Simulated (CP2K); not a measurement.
**Run report: NaCoO₂, single-point calculation**

The run: single-point calculation of NaCoO₂ (8 atoms in the cell). Method and program: DFT, PBE, Gaussian and plane waves, basis DZVP-MOLOPT-SR-GTH, GTH potentials (CP2K 2026.2).

The structure derives from a Materials Project entry. The geometry comes from this level: r2SCAN.

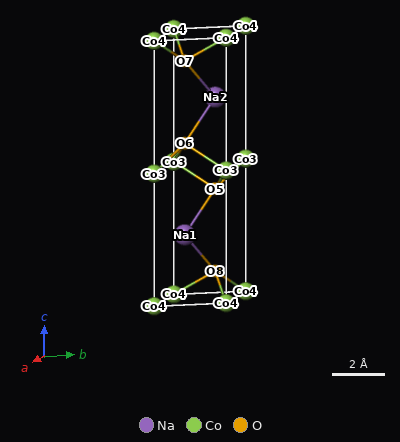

Figure 1. The structure as given in the input (ball-and-stick view of the cell of the calculation, seen slightly off an axis; atoms are numbered from 1 in the order of the input). An atom can appear more than once, as a periodic image.

**The input**
```
&GLOBAL
 PROJECT run
 RUN_TYPE ENERGY_FORCE
 PRINT_LEVEL LOW
&END GLOBAL
&FORCE_EVAL
 METHOD QS
 STRESS_TENSOR ANALYTICAL
 &DFT
  BASIS_SET_FILE_NAME BASIS_MOLOPT
  POTENTIAL_FILE_NAME GTH_POTENTIALS
  &QS
   EXTRAPOLATION USE_GUESS
  &END QS
  &MGRID
   CUTOFF 700
   REL_CUTOFF 50
  &END MGRID
  &XC
   &XC_FUNCTIONAL PBE
   &END XC_FUNCTIONAL
  &END XC
  &KPOINTS
   SCHEME MONKHORST-PACK 9 9 3
   SYMMETRY F
   FULL_GRID F
  &END KPOINTS
  &SCF
   ADDED_MOS 14
   EPS_SCF 1e-6
   MAX_SCF 80
   &DIAGONALIZATION
   &END DIAGONALIZATION
   &MIXING
    METHOD BROYDEN_MIXING
    ALPHA 0.3
   &END MIXING
   &SMEAR
    METHOD FERMI_DIRAC
    ELECTRONIC_TEMPERATURE [K] 232
   &END SMEAR
   &PRINT
    &ITERATION_INFO
    &END ITERATION_INFO
   &END PRINT
  &END SCF
  &PRINT
   &BAND_STRUCTURE
    FILE_NAME bands.bs
    ADDED_MOS 6
    &KPOINT_SET
     UNITS B_VECTOR
     SPECIAL_POINT 0.00000000 0.00000000 0.00000000
     NPOINTS 0
    &END KPOINT_SET
    &KPOINT_SET
     UNITS B_VECTOR
     SPECIAL_POINT 0.50000000 0.00000000 0.00000000
     NPOINTS 0
    &END KPOINT_SET
    &KPOINT_SET
     UNITS B_VECTOR
     SPECIAL_POINT 0.33333333 0.33333333 0.00000000
     NPOINTS 0
    &END KPOINT_SET
    &KPOINT_SET
     UNITS B_VECTOR
     SPECIAL_POINT 0.00000000 0.00000000 0.50000000
     NPOINTS 0
    &END KPOINT_SET
    &KPOINT_SET
     UNITS B_VECTOR
     SPECIAL_POINT 0.50000000 0.00000000 0.50000000
     NPOINTS 0
    &END KPOINT_SET
    &KPOINT_SET
     UNITS B_VECTOR
     SPECIAL_POINT 0.33333333 0.33333333 0.50000000
     NPOINTS 0
    &END KPOINT_SET
    &KPOINT_SET
     UNITS B_VECTOR
     SPECIAL_POINT 0.00000000 0.16666700 0.00000000
     NPOINTS 0
    &END KPOINT_SET
    &KPOINT_SET
     UNITS B_VECTOR
     SPECIAL_POINT 0.00000000 0.26041700 0.00000000
     NPOINTS 0
    &END KPOINT_SET
    &KPOINT_SET
     UNITS B_VECTOR
     SPECIAL_POINT 0.00000000 0.25000000 0.00000000
     NPOINTS 0
    &END KPOINT_SET
    &KPOINT_SET
     UNITS B_VECTOR
     SPECIAL_POINT 0.25000000 0.00000000 0.00000000
     NPOINTS 0
    &END KPOINT_SET
    &KPOINT_SET
     UNITS B_VECTOR
     SPECIAL_POINT 0.00000000 0.00000000 0.25000000
     NPOINTS 0
    &END KPOINT_SET
    &KPOINT_SET
     UNITS B_VECTOR
     SPECIAL_POINT 0.25000000 0.25000000 0.00000000
     NPOINTS 0
    &END KPOINT_SET
    &KPOINT_SET
     UNITS B_VECTOR
     SPECIAL_POINT 0.25000000 0.00000000 0.25000000
     NPOINTS 0
    &END KPOINT_SET
    &KPOINT_SET
     UNITS B_VECTOR
     SPECIAL_POINT 0.00000000 0.25000000 0.25000000
     NPOINTS 0
    &END KPOINT_SET
    &KPOINT_SET
     UNITS B_VECTOR
     SPECIAL_POINT 0.25000000 0.25000000 0.25000000
     NPOINTS 0
    &END KPOINT_SET
   &END BAND_STRUCTURE
  &END PRINT
 &END DFT
 &SUBSYS
  &CELL
   A 2.87618585 0.00000000 0.00000000
   B -1.43809293 2.49085001 0.00000000
   C 0.00000000 0.00000000 10.41638006
  &END CELL
  &COORD
   SCALED
   Na 0.66666667 0.33333333 0.25000000
   Na 0.33333333 0.66666667 0.75000000
   Co 0.00000000 -0.00000000 0.50000000
   Co 0.00000000 -0.00000000 0.00000000
   O 0.33333333 0.66666667 0.40538009
   O 0.66666667 0.33333333 0.59461991
   O 0.66666667 0.33333333 0.90538009
   O 0.33333333 0.66666667 0.09461991
  &END COORD
  &KIND Na
   BASIS_SET DZVP-MOLOPT-SR-GTH
   POTENTIAL GTH-PBE
  &END KIND
  &KIND Co
   BASIS_SET DZVP-MOLOPT-SR-GTH
   POTENTIAL GTH-PBE
  &END KIND
  &KIND O
   BASIS_SET DZVP-MOLOPT-SR-GTH
   POTENTIAL GTH-PBE
  &END KIND
 &END SUBSYS
 &PRINT
  &STRESS_TENSOR
  &END STRESS_TENSOR
  &FORCES
  &END FORCES
 &END PRINT
&END FORCE_EVAL
```

Command:
```bash
cp2k.psmp -i run.inp
```

**What the program printed**
```
qr4001

 CP2K| version string:                                       CP2K version 2026.2
 CP2K|            -lib tblite libvori libbqb
 CP2K| Input file name                                                   run.inp

 GLOBAL| Force Environment number                                              1
 GLOBAL| Cholesky decomposition library                                ScaLAPACK
 GLOBAL| Direct generalized diagonalization requested                          F
 GLOBAL| Matrix multiplication library                                 ScaLAPACK

 GENERATE|  Preliminary Number of Bonds generated:                             0
 GENERATE|  Achieved consistency in connectivity generation.

 *******************************************************************************
 *******************************************************************************
 **                                                                           **
 **     #####                         ##              ##                      **
 **    ##   ##            ##          ##              ##                      **
 **   ##     ##                       ##            ######                    **
 **   ##     ##  ##   ##  ##   #####  ##  ##   ####   ##    #####    #####    **
 **   ##     ##  ##   ##  ##  ##      ## ##   ##      ##   ##   ##  ##   ##   **
 **   ##  ## ##  ##   ##  ##  ##      ####     ###    ##   ######   ######    **
 **    ##  ###   ##   ##  ##  ##      ## ##      ##   ##   ##       ##        **
 **     #######   #####   ##   #####  ##  ##  ####    ##    #####   ##        **
 **           ##                                                    ##        **
 **                                                                           **
 **                                                ... make the atoms dance   **
 **                                                                           **
 **                      J. Chem. Phys. 152, 194103 (2020)                    **
 **                                                                           **
 *******************************************************************************

 TOTAL NUMBERS AND MAXIMUM NUMBERS

  Total number of            - Atomic kinds:                                   3
                             - Atoms:                                          8
                             - Shell sets:                                     8
                             - Shells:                                        46
                             - Primitive Cartesian functions:                 46
                             - Cartesian basis functions:                    136
                             - Spherical basis functions:                    122

  Maximum angular momentum of- Orbital basis functions:                        3
                             - Local part of the GTH pseudopotential:          2
                             - Non-local part of the GTH pseudopotential:      3

 SCF PARAMETERS         Density guess:                                    ATOMIC
                        --------------------------------------------------------
                        max_scf:                                              80
                        max_scf_history:                                       0
                        max_diis:                                              4
                        --------------------------------------------------------
                        eps_scf:                                        1.00E-06
                        eps_scf_history:                                0.00E+00
                        eps_diis:                                       1.00E-01
                        eps_eigval:                                     1.00E-05
                        --------------------------------------------------------
                        level_shift [a.u.]:                             0.000000
                        added MOs                                        14    0
                        --------------------------------------------------------
                        Mixing method:                            BROYDEN_MIXING
                                                charge density mixing in g-space
                        --------------------------------------------------------
                        Smear method:                                FERMI_DIRAC
                        Electronic temperature [K]:                        232.0
                        Electronic temperature [a.u.]:                  7.35E-04
                        Accuracy threshold:                             1.00E-10
                        --------------------------------------------------------
                        No outer SCF

 Extrapolation method: initial_guess

 Number of electrons:                                                         76
 Number of occupied orbitals:                                                 38
 Number of molecular orbitals:                                                52

 Number of orbital functions:                                                122
 Number of independent orbital functions:                                    122

 SCF WAVEFUNCTION OPTIMIZATION

  ------------------------------------------------------------------------------
     1 NoMix/Diag. 0.30E+00    2.5     1.68686959      -451.8906197780 -4.52E+02
     2 Broy./Diag. 0.30E+00    3.2     0.28316868      -447.1641942274  4.73E+00
     3 Broy./Diag. 0.30E+00    3.2     0.20617447      -446.0299244648  1.13E+00
     4 Broy./Diag. 0.30E+00    3.2     0.08897789      -452.4856591373 -6.46E+00
     5 Broy./Diag. 0.30E+00    3.2     0.01744156      -451.7271614893  7.58E-01
     6 Broy./Diag. 0.30E+00    3.2     0.00442179      -450.7981179839  9.29E-01
     7 Broy./Diag. 0.30E+00    3.2     0.00238585      -450.7652488640  3.29E-02
     8 Broy./Diag. 0.30E+00    3.2     0.00074279      -450.7619791951  3.27E-03
     9 Broy./Diag. 0.30E+00    3.3     0.00014109      -450.7706513812 -8.67E-03
    10 Broy./Diag. 0.30E+00    3.2     0.00006790      -450.7737681419 -3.12E-03
    11 Broy./Diag. 0.30E+00    3.2     0.00001877      -450.7743099080 -5.42E-04
    12 Broy./Diag. 0.30E+00    3.1     0.00001339      -450.7733791069  9.31E-04
    13 Broy./Diag. 0.30E+00    3.1     0.00000504      -450.7735996068 -2.20E-04
    14 Broy./Diag. 0.30E+00    3.1     0.00000131      -450.7736661051 -6.65E-05
    15 Broy./Diag. 0.30E+00    3.1     0.00000165      -450.7737137959 -4.77E-05
    16 Broy./Diag. 0.30E+00    3.1     0.00000007      -450.7737062683  7.53E-06

  *** SCF run converged in    16 steps ***

  Electronic density on regular grids:        -75.9999999227        0.0000000773
  Core density on regular grids:               75.9999999986       -0.0000000014
  Total charge density on r-space grids:        0.0000000759
  Total charge density g-space grids:           0.0000000759

  Overlap energy of the core charge distribution:               0.00000000000001
  Self energy of the core charge distribution:               -879.28813991333539
  Core Hamiltonian energy:                                    245.45115571830843
  Hartree energy:                                             241.77552756909844
  Exchange-correlation energy:                                -58.71224964234792
  Electronic entropic energy:                                  -0.00000000000008
  Fermi energy:                                                 0.35217373802385

  Total energy:                                              -450.77370626827644
  Total energy (extrapolated to T->0):                       -450.77370626827638

 KPOINTS| Band Structure Calculation
 KPOINTS| Number of k-point sets                                              15
 KPOINTS| Number of added MOs/bands                                            6
 KPOINTS| Number of k-points in set    1                                       1
 KPOINTS| In units of b-vector [2pi/Bohr]
 KPOINTS| Special point     1 not specifi     0.000000     0.000000     0.000000
 KPOINTS| Time for k-point line                                            0.013
 KPOINTS| Number of k-points in set    2                                       1
 KPOINTS| In units of b-vector [2pi/Bohr]
 KPOINTS| Special point     1 not specifi     0.500000     0.000000     0.000000
 KPOINTS| Time for k-point line                                            0.012
 KPOINTS| Number of k-points in set    3                                       1
 KPOINTS| In units of b-vector [2pi/Bohr]
 KPOINTS| Special point     1 not specifi     0.333333     0.333333     0.000000
 KPOINTS| Time for k-point line                                            0.012
 KPOINTS| Number of k-points in set    4                                       1
 KPOINTS| In units of b-vector [2pi/Bohr]
 KPOINTS| Special point     1 not specifi     0.000000     0.000000     0.500000
 KPOINTS| Time for k-point line                                            0.012
 KPOINTS| Number of k-points in set    5                                       1
 KPOINTS| In units of b-vector [2pi/Bohr]
 KPOINTS| Special point     1 not specifi     0.500000     0.000000     0.500000
 KPOINTS| Time for k-point line                                            0.012
 KPOINTS| Number of k-points in set    6                                       1
 KPOINTS| In units of b-vector [2pi/Bohr]
 KPOINTS| Special point     1 not specifi     0.333333     0.333333     0.500000
 KPOINTS| Time for k-point line                                            0.012
 KPOINTS| Number of k-points in set    7                                       1
 KPOINTS| In units of b-vector [2pi/Bohr]
 KPOINTS| Special point     1 not specifi     0.000000     0.166667     0.000000
 KPOINTS| Time for k-point line                                            0.012
 KPOINTS| Number of k-points in set    8                                       1
 KPOINTS| In units of b-vector [2pi/Bohr]
 KPOINTS| Special point     1 not specifi     0.000000     0.260417     0.000000
 KPOINTS| Time for k-point line                                            0.012
 KPOINTS| Number of k-points in set    9                                       1
 KPOINTS| In units of b-vector [2pi/Bohr]
 KPOINTS| Special point     1 not specifi     0.000000     0.250000     0.000000
 KPOINTS| Time for k-point line                                            0.012
 KPOINTS| Number of k-points in set   10                                       1
 KPOINTS| In units of b-vector [2pi/Bohr]
 KPOINTS| Special point     1 not specifi     0.250000     0.000000     0.000000
 KPOINTS| Time for k-point line                                            0.012
 KPOINTS| Number of k-points in set   11                                       1
 KPOINTS| In units of b-vector [2pi/Bohr]
 KPOINTS| Special point     1 not specifi     0.000000     0.000000     0.250000
 KPOINTS| Time for k-point line                                            0.012
 KPOINTS| Number of k-points in set   12                                       1
 KPOINTS| In units of b-vector [2pi/Bohr]
 KPOINTS| Special point     1 not specifi     0.250000     0.250000     0.000000
 KPOINTS| Time for k-point line                                            0.012
 KPOINTS| Number of k-points in set   13                                       1
 KPOINTS| In units of b-vector [2pi/Bohr]
 KPOINTS| Special point     1 not specifi     0.250000     0.000000     0.250000
 KPOINTS| Time for k-point line                                            0.012
 KPOINTS| Number of k-points in set   14                                       1
 KPOINTS| In units of b-vector [2pi/Bohr]
 KPOINTS| Special point     1 not specifi     0.000000     0.250000     0.250000
 KPOINTS| Time for k-point line                                            0.013
 KPOINTS| Number of k-points in set   15                                       1
 KPOINTS| In units of b-vector [2pi/Bohr]
 KPOINTS| Special point     1 not specifi     0.250000     0.250000     0.250000
 KPOINTS| Time for k-point line                                            0.013

 ENERGY| Total FORCE_EVAL ( QS ) energy [hartree]           -450.773701298686490

 FORCES| Atomic forces [hartree/bohr]
 FORCES|   Atom     x               y               z               |f|
 FORCES|      1 -1.20082047E-04  6.93424109E-05 -2.21218755E-14   1.38665309E-04
 FORCES|      2  1.20082047E-04 -6.93424109E-05  4.69643928E-14   1.38665309E-04
 FORCES|      3  3.91545198E-15 -2.21423117E-14 -1.13083839E-14   2.51692725E-14
 FORCES|      4 -3.06000125E-16 -1.61513251E-14  2.21641707E-14   2.74264361E-14
 FORCES|      5  1.54670436E-05 -8.89564418E-06 -4.18841277E-03   4.18845078E-03
 FORCES|      6 -1.54670436E-05  8.89564419E-06  4.18841277E-03   4.18845078E-03
 FORCES|      7 -1.54670436E-05  8.89564418E-06 -4.18841277E-03   4.18845078E-03
 FORCES|      8  1.54670436E-05 -8.89564418E-06  4.18841277E-03   4.18845078E-03
 FORCES| Sum     2.13588506E-15  2.23849632E-15  1.67131933E-14
 FORCES| Total atomic force                                       1.69971675E-14

 STRESS| Analytical stress tensor [bar]
 STRESS|                        x                   y                   z
 STRESS|      x        8.17143081923E+04  -7.42175688689E+02   7.71443333741E-10
 STRESS|      y       -7.42175688689E+02   8.08574009269E+04   2.72700584024E-09
 STRESS|      z        7.71443333741E-10   2.72700584024E-09   5.44411694924E+04
 STRESS| 1/3 Trace                                             7.23376262038E+04
 STRESS| Determinant                                           3.59674065693E+14

 STRESS| Eigenvectors and eigenvalues of the analytical stress tensor [bar]
 STRESS|                        1                   2                   3
 STRESS| Eigenvalues   5.44411694924E+04   8.04288847420E+04   8.21428243771E+04
 STRESS|      x          -0.000000000000      0.500018247740      0.866014868190
 STRESS|      y          -0.000000000000      0.866014868190     -0.500018247740
 STRESS|      z           1.000000000000      0.000000000000     -0.000000000000
```

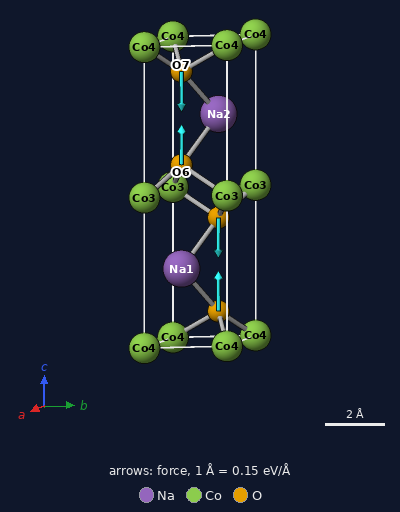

Figure 2. Forces on the atoms as teal arrows (ball-and-stick view of the cell of the calculation, seen slightly off an axis; atoms are numbered from 1 in the order of the input); the smallest are left out. The largest act on all 4 O atoms (0.22 eV/Å). The geometry is not a stationary point of this energy.

**Key numbers**

```tsv
quantity	value
outcome	converged
space group (tolerance 0.01 Å)	P6₃/mmc (194)
electrons treated	76
free energy	−12266.1772 eV
band gap	0.97 eV
pressure	7.23 GPa
largest force (length of the vector)	0.215 eV/Å
hardware	2 threads of Arm Neoverse V2, 24 GiB of memory available, shared host
wall time	56 s (CPU time 88 s)
peak memory	0.6 GiB
```

**Notes**

The cell is under a pressure of 7.2 GPa at this level, so it is not at its volume of zero pressure.
